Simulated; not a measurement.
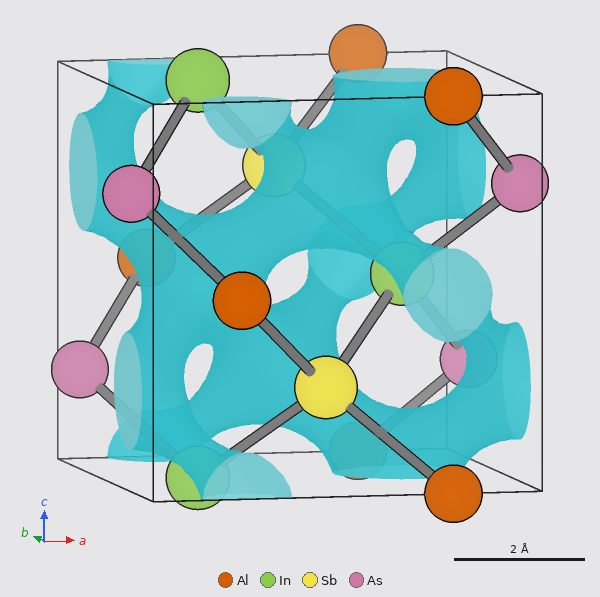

Crystal voids of AlInSbAs (P222_1): the teal surface encloses the regions where the procrystal electron density, the sum of the densities of spherically averaged neutral Hartree-Fock atoms, is below 0.007 e/bohr³ (1×1×1 cells, view slightly off an axis). No self-consistent density enters. Pale faces close the region where the drawn box cuts it. From Rb on the atoms have core potentials, so only their outer electrons count. The usual level for crystal voids is 0.002 e/bohr³; this crystal has almost no region below it, so a higher level is used, which marks the interstitial space of lowest density.

Source of the atomic positions: coordinates from a relaxation with the program, DFT PBE, scalar-relativistic, plane waves, PAW.

```yaml
crystal:
  lattice:
    - [6.18468, 0.00000, 0.00000]
    - [0.00000, 6.19838, 0.00000]
    - [0.00000, 0.00000, 6.17750]
  atoms:
    - { symbol: Al, position: [0.77197, 0.00000, 0.00000] }
    - { symbol: Al, position: [0.22803, 0.00000, 0.50000] }
    - { symbol: In, position: [0.23720, 0.50000, 0.00000] }
    - { symbol: In, position: [0.76280, 0.50000, 0.50000] }
    - { symbol: Sb, position: [0.50000, 0.22791, 0.25000] }
    - { symbol: As, position: [0.00000, 0.23130, 0.75000] }
    - { symbol: As, position: [0.00000, 0.76870, 0.25000] }
    - { symbol: Sb, position: [0.50000, 0.77209, 0.75000] }
```

Question: What share of the cell is void by this measure?

Answer: The voids take about 15 % of the cell (36 Å³ of 236.8 Å³) and are bounded by about 110 Å² of surface per cell.

Question: What shape does the empty space take in three dimensions?

Answer: Where they connect, they form a three-dimensional network.

Question: How low does the density fall, and where?

Answer: To about 0.004 e/bohr³ near 0.50, 0.25, 0.75 (fractional), 2.7 Å from the nearest nucleus.

Question: At what density do the voids first join through the crystal?

Answer: At about 0.005 e/bohr³, as one-dimensional channels along [001].

Timing: the PBE cell relaxation behind this (8 atoms in its input) needed 4.7 min of wall time on one thread of Intel Xeon 6975P-C (Granite Rapids), with a peak memory of 0.91 GiB. The command was `dft run input.yaml --threads 1 --pin off --max-ram 2560MiB --backend cpu --events-out ev --progress --plain --runs-dir out`. The host was shared, so the time is rough. The program was a development build.
